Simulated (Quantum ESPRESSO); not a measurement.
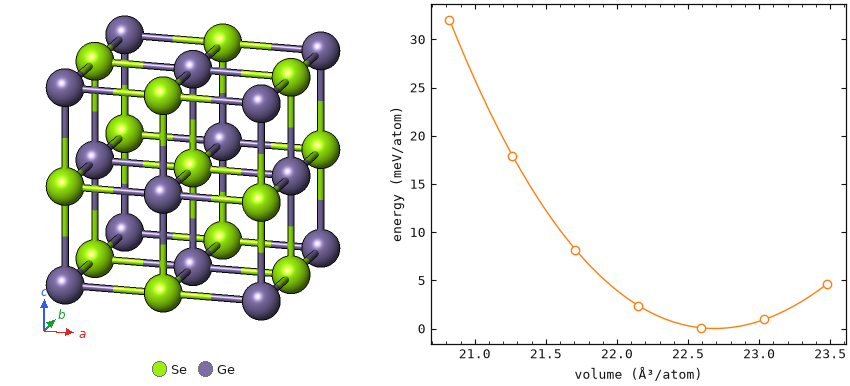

The picture above shows the energy against volume for GeSe, space group Fm-3m (No. 225). The conventional cell is drawn beside the plot.

Structure:
```yaml
crystal:
  lattice:
    - [0.00000, 2.80845, 2.80845]
    - [2.80845, 0.00000, 2.80845]
    - [2.80845, 2.80845, 0.00000]
  atoms:
    - { symbol: Se, position: [0.50000, 0.50000, 0.50000] }
    - { symbol: Ge, position: [0.00000, 0.00000, 0.00000] }
```

How it was computed, with Quantum ESPRESSO 7.5: plane-wave DFT, no spin polarisation; energies at scaled volumes of the given cell, shape and fractions fixed, counted from the fit's minimum, third-order Birch-Murnaghan fit. Level: PBE.

```
       setting                    value
        k mesh                    8×8×8
   occupations              Fermi–Dirac
smearing width                  0.05 eV
    potentials  SSSP 1.3 efficiency PBE
   wave cutoff                 748.3 eV
density cutoff                  5987 eV
```

From this curve and the settings, what does the calculation give for the pressure at the same points?

The pressure falls from 5.94 GPa at volume 20.82 Å³/atom to −1.83 GPa at 23.48 Å³/atom, and changes sign near 22.69 Å³/atom.

```json
{"volume (Å³/atom)": "20.82", "pressure (GPa)": "5.94"}
{"volume (Å³/atom)": "21.27", "pressure (GPa)": "4.28"}
{"volume (Å³/atom)": "21.71", "pressure (GPa)": "2.78"}
{"volume (Å³/atom)": "22.15", "pressure (GPa)": "1.44"}
{"volume (Å³/atom)": "22.59", "pressure (GPa)": "0.24"}
{"volume (Å³/atom)": "23.04", "pressure (GPa)": "-0.85"}
{"volume (Å³/atom)": "23.48", "pressure (GPa)": "-1.83"}
```

Timing: a run of the PBE equation of state behind this (2 atoms in its input) took 2.4 min of wall time on one thread of Intel Xeon Platinum 8488C (Sapphire Rapids). Command: `OMP_NUM_THREADS=1 pw.x -in pw.in > pw.out`. The host was shared with other jobs, which can slow a run.
